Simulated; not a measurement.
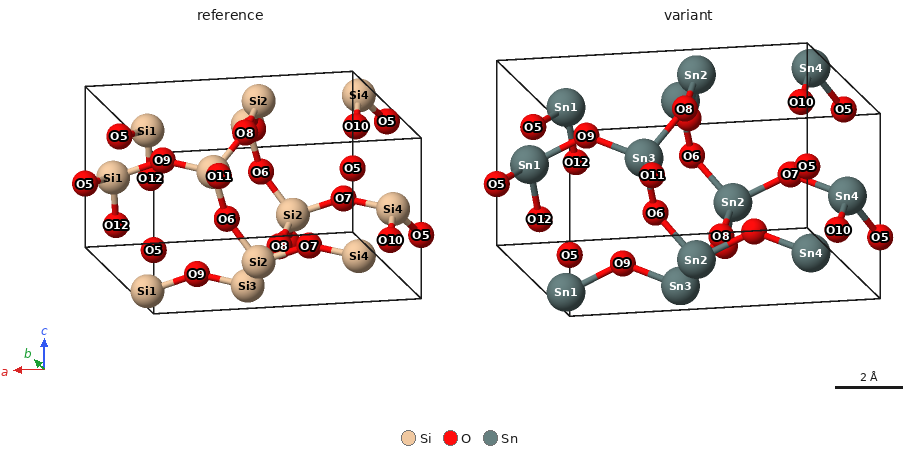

Left: crystalline SiO$_{2}$ (set up in Ama2). Right: the same structure after one change, at the same scale. The picture is a ball-and-stick view of the conventional cell (2 times the calculation's cell), seen from a free direction. Lengths and directions refer to the drawn axes.

Theory: DFT LDA, scalar-relativistic, plane waves, PAW. Settings: plane-wave cutoff 420 eV; k-point mesh 4 × 6 × 6; occupations gaussian; smearing width 0.02 eV; no spin polarisation.

What distinguishes the right structure from the left one?

Answer. Every silicon atom is replaced by tin, which gives SnO₂. Cell and atoms are relaxed again (to zero pressure within 0.1 GPa, forces under 0.01 eV/Å).

How do the computed properties respond?

Answer. The volume per atom goes from 14.94 to 21.21 Å³. The drawn cell changes as follows: a 8.253 → 9.580 Å (+16.1 %), b 8.763 → 9.315 Å (+6.3 %), c 4.958 → 5.704 Å (+15.1 %); the volume changes by +42.0 %. The space group stays Ama2 (No. 40).

Cost: of two of the runs behind this (LDA cell relaxation; inputs of 12 atoms), the shorter took 2.6 min of wall time and the longer 3.8 min, on 2 threads of Intel Xeon at 2.5 GHz (Skylake/Cascade Lake) or virtual AMD Turin (Zen 5). The hosts were shared, and the program was a development build.
